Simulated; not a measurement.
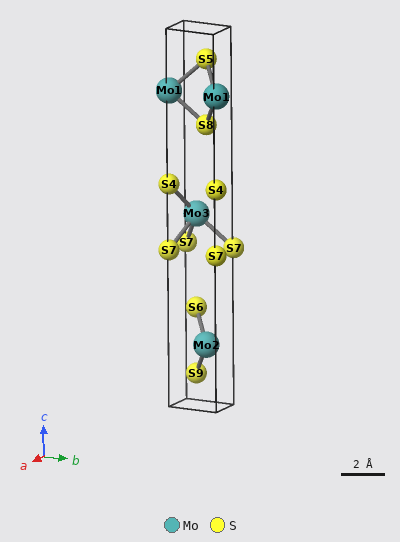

Figure 1. The structure (ball-and-stick view of the cell of the calculation, set on other vectors, seen slightly off an axis; atoms are numbered from 1 in the order of the input). An atom can appear more than once, as a periodic image. Near neighbours in the periodic cell (some may lie outside the picture): Mo has 6 S at 2.40 Å; S has 3 Mo at 2.40 Å.

# Two runs on MoS2

System: MoS2 (P1, 9 atoms in the cell).
Method of run 1: DFT PBE+D3(BJ), scalar-relativistic, plane waves, PAW, no spin polarisation.

The structure derives from an entry of the Crystallography Open Database. Text and figures count atoms from 1; the logs count them from 0 in places.

**The input, run 1**
```yaml
crystal:
  lattice:
    - [-1.5764743774, -2.7305337185, 0.0]
    - [1.5764743774, -2.7305337185, 0.0]
    - [0.2627457296, -0.4550889531, 17.9896049492]
  atoms:
    - { symbol: Mo, position: [1.0, 0.8611054547, 0.8333672715] }
    - { symbol: Mo, position: [0.3333333333, 0.3055498992, 0.1667006048] }
    - { symbol: Mo, position: [0.6666666667, 0.583327677, 0.5000339382] }
    - { symbol: S, position: [1.0, 0.9021818123, 0.5869091264] }
    - { symbol: S, position: [0.3333333333, 0.17995959, 0.9202424598] }
    - { symbol: S, position: [0.6666666667, 0.6244040345, 0.2535757931] }
    - { symbol: S, position: [1.0, 0.9311543997, 0.4130736021] }
    - { symbol: S, position: [0.3333333333, 0.2089321774, 0.7464069354] }
    - { symbol: S, position: [0.6666666667, 0.6533766219, 0.0797402687] }
basis:
  ecutwfc: 420
kpoints:
  mp_grid: { grid: [10, 10, 2] }
hamiltonian:
  xc: pbe
  dispersion: d3bj
scf:
  occupations: { method: gaussian, width: 0.05 }
output:
  forces: true
  stress: true
  eigenvalues: true
```

Command:
```bash
dft run input.yaml --threads 2 --pin off --max-ram 5120MiB --backend cpu --events-out ev --progress --plain --runs-dir out
```

Hardware: 2 threads of Intel Xeon (Granite Rapids), 32 GiB of memory available, shared host.

**Output, shortened to warnings, some set-up lines, iterations and results (run 1)**
```
Basis set: ecut = 420 eV, 2995 PW (Γ), exchange–correlation on 48×48×250 points (8 copies of the dense FFT grid, shifted against one another)
Symmetry: 1 space group operations
k-points: 104 of 200 (time reversal used)
Initial density: superposition of atomic densities (neutral atoms: chi_scale 0, normalization atom), corrected by the library's trained network
[...]
SCF iter   1: F=—  HF=-20292.104999 eV  |F-HF|=—  |Δ(HF+E_count)|=         —  Δρ=5.65e-3  dr2=1.56e-2  ethr=1.77e-3  ⟨swp⟩=7.6  Hψ=20057  notcnv=0
SCF iter   2: F=—  HF=-20292.117056 eV  |F-HF|=—  |Δ(HF+E_count)|=   1.21e-2  Δρ=3.21e-3  dr2=4.52e-3  ethr=1.99e-5  ⟨swp⟩=2.1  Hψ=8840  notcnv=0  defer=4
SCF iter   3: F=—  HF=-20292.124186 eV  |F-HF|=—  |Δ(HF+E_count)|=   7.13e-3  Δρ=2.30e-4  dr2=1.06e-4  ethr=5.79e-6  ⟨swp⟩=2.0  Hψ=7053  notcnv=0  defer=4
SCF iter   4: F=—  HF=-20292.124230 eV  |F-HF|=—  |Δ(HF+E_count)|=   4.35e-5  Δρ=7.43e-5  dr2=1.17e-5  ethr=1.36e-7  ⟨swp⟩=2.6  Hψ=8774  notcnv=0  defer=4
SCF iter   5: F=—  HF=-20292.123995 eV  |F-HF|=—  |Δ(HF+E_count)|=   2.35e-4  Δρ=1.30e-5  dr2=4.31e-7  ethr=1.50e-8  ⟨swp⟩=2.0  Hψ=6922  notcnv=0  defer=4
SCF iter   6: F=-20292.123995 eV  HF=-20292.123995 eV  |F-HF|=4.09e-8  |Δ(HF+E_count)|=   9.48e-8  Δρ=3.74e-6  dr2=6.43e-8  ethr=1.28e-10  ⟨swp⟩=8.3  Hψ=20257  notcnv=0
SCF 1 converged in 6 iterations: F = -20292.123995 eV  dr2 = 6.43e-8
SCF converged after 6 iterations
Free energy (F): -20292.123995 eV
Harris-Foulkes:  -20292.123995 eV  (|F-HF|=4.09e-8)
Internal energy: -20292.123995 eV  (E = F + TS)
E sigma→0 (E₀):  -20292.123995 eV
Fermi energy:    12.034218 eV
--- Per-component energies (eV) ---
  E_band       = -422.432374
  E_kinetic    = 1971.874709
  E_local      = -5553.555848  (includes V_loc(G=0)·N_el)
  E_nonlocal   = 597.939300
  E_hartree    = 2119.458255
  E_xc         = -1137.173171
  E_vxc        = -1217.316190  (∫ρ·V_xc dr)
  E_paw        = -13204.799536  (= ΣΔE_a)
  E_vpaw       = -460.285200  (= ΣTr[D̂ρ^β])
  E_aug_tail   = 0.000119  (compensation charges beyond the density's cutoff)
  E_ewald      = -5081.904633
  E_disp       = -3.963190  (pairwise vdW)
  E_smearing   = -0.000000  (= −TS)
  E_closure    = 0.000000  (closes the sum)
  Σ components = -20292.123995   (vs F -20292.123995, Δ=0.00e0)
--- Forces (eV/Å), atoms counted from 1 ---
  atom   1  Mo     0.01338509    -0.00660104    -0.01223057
  atom   2  Mo    -0.01586314     0.01177108     0.00418714
  atom   3  Mo    -0.00006146     0.00007572     0.00122621
  atom   4  S     -0.00000580    -0.00008070    -0.00161550
  atom   5  S      0.08450384    -0.04394843    -0.06368500
  atom   6  S      0.00254408    -0.00542825     0.00187977
  atom   7  S      0.00001734    -0.00001968     0.00037770
  atom   8  S      0.00109095    -0.00442960     0.00116897
  atom   9  S     -0.08561092     0.04866096     0.06870145
  max |Σ_I F_I| component: 1.02e-5 eV/Å
--- Stress (GPa, compression-positive) ---
        0.170685      -0.052995      -0.335929
       -0.052995      -0.101377       0.189833
       -0.335930       0.189833       0.258019
  P = ⅓ Tr σ = 0.1091 GPa (1.091 kbar)
```

The input of run 2 differs as follows (lines with − go, lines with + come):
```diff
-  dispersion: d3bj
+  dispersion: d3bjatm
```

Predict how the results change.

The total energies belong to different models, so their difference says nothing on which is more stable or more accurate. The pressure goes from 0.11 to 0.72 GPa. The number of SCF iterations is the same.

**Output, shortened to warnings, some set-up lines, iterations and results (run 2)**
```
Basis set: ecut = 420 eV, 2995 PW (Γ), exchange–correlation on 48×48×250 points (8 copies of the dense FFT grid, shifted against one another)
Symmetry: 1 space group operations
k-points: 104 of 200 (time reversal used)
Initial density: superposition of atomic densities (neutral atoms: chi_scale 0, normalization atom), corrected by the library's trained network
[...]
SCF iter   1: F=—  HF=-20291.819487 eV  |F-HF|=—  |Δ(HF+E_count)|=         —  Δρ=5.65e-3  dr2=1.56e-2  ethr=1.77e-3  ⟨swp⟩=7.6  Hψ=20057  notcnv=0
SCF iter   2: F=—  HF=-20291.831544 eV  |F-HF|=—  |Δ(HF+E_count)|=   1.21e-2  Δρ=3.21e-3  dr2=4.52e-3  ethr=1.99e-5  ⟨swp⟩=2.1  Hψ=8840  notcnv=0  defer=4
SCF iter   3: F=—  HF=-20291.838674 eV  |F-HF|=—  |Δ(HF+E_count)|=   7.13e-3  Δρ=2.30e-4  dr2=1.06e-4  ethr=5.79e-6  ⟨swp⟩=2.0  Hψ=7053  notcnv=0  defer=4
SCF iter   4: F=—  HF=-20291.838718 eV  |F-HF|=—  |Δ(HF+E_count)|=   4.35e-5  Δρ=7.43e-5  dr2=1.17e-5  ethr=1.36e-7  ⟨swp⟩=2.6  Hψ=8774  notcnv=0  defer=4
SCF iter   5: F=—  HF=-20291.838483 eV  |F-HF|=—  |Δ(HF+E_count)|=   2.35e-4  Δρ=1.30e-5  dr2=4.31e-7  ethr=1.50e-8  ⟨swp⟩=2.0  Hψ=6922  notcnv=0  defer=4
SCF iter   6: F=-20291.838483 eV  HF=-20291.838483 eV  |F-HF|=4.09e-8  |Δ(HF+E_count)|=   9.48e-8  Δρ=3.74e-6  dr2=6.43e-8  ethr=1.28e-10  ⟨swp⟩=8.3  Hψ=20257  notcnv=0
SCF 1 converged in 6 iterations: F = -20291.838483 eV  dr2 = 6.43e-8
SCF converged after 6 iterations
Free energy (F): -20291.838483 eV
Harris-Foulkes:  -20291.838483 eV  (|F-HF|=4.09e-8)
Internal energy: -20291.838483 eV  (E = F + TS)
E sigma→0 (E₀):  -20291.838483 eV
Fermi energy:    12.034218 eV
--- Per-component energies (eV) ---
  E_band       = -422.432374
  E_kinetic    = 1971.874709
  E_local      = -5553.555848  (includes V_loc(G=0)·N_el)
  E_nonlocal   = 597.939300
  E_hartree    = 2119.458255
  E_xc         = -1137.173171
  E_vxc        = -1217.316190  (∫ρ·V_xc dr)
  E_paw        = -13204.799536  (= ΣΔE_a)
  E_vpaw       = -460.285200  (= ΣTr[D̂ρ^β])
  E_aug_tail   = 0.000119  (compensation charges beyond the density's cutoff)
  E_ewald      = -5081.904633
  E_disp       = -3.677678  (pairwise vdW)
  E_smearing   = -0.000000  (= −TS)
  E_closure    = 0.000000  (closes the sum)
  Σ components = -20291.838483   (vs F -20291.838483, Δ=0.00e0)
--- Forces (eV/Å), atoms counted from 1 ---
  atom   1  Mo     0.01338414    -0.00662634    -0.01206048
  atom   2  Mo    -0.01584153     0.01173385     0.00435263
  atom   3  Mo    -0.00006147     0.00007530     0.00142768
  atom   4  S     -0.00000603    -0.00008044    -0.00248370
  atom   5  S      0.08450615    -0.04392347    -0.06451165
  atom   6  S      0.00254787    -0.00543366     0.00100237
  atom   7  S      0.00001756    -0.00001953     0.00104382
  atom   8  S      0.00109030    -0.00443270     0.00184002
  atom   9  S     -0.08563699     0.04870705     0.06939948
  max |Σ_I F_I| component: 1.02e-5 eV/Å
--- Stress (GPa, compression-positive) ---
        0.766679      -0.053039      -0.335861
       -0.053039       0.494190       0.189778
       -0.335861       0.189778       0.887648
  P = ⅓ Tr σ = 0.7162 GPa (7.162 kbar)
```

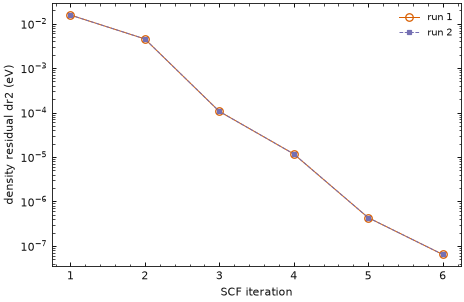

Figure 2. Convergence of the two runs: density residual dr2 against the SCF iteration. Run 1 takes 6 iterations in all, and run 2 takes 6.

**The two runs side by side**

| quantity | run 1 | run 2 |
| --- | --- | --- |
| outcome | converged | converged |
| free energy per atom (eV) | −2254.6804 | −2254.6487 |
| gap on the mesh (eV) | 0.77 | 0.77 |
| pressure (GPa) | 0.11 | 0.72 |
| largest force (eV/Å) | 0.120 | 0.121 |
| SCF iterations | 6 | 6 |
| irreducible k-points | 104 | 104 |
| plane waves at Γ | 2995 | 2995 |
| wall time (shared host) | 13 s | 14 s |
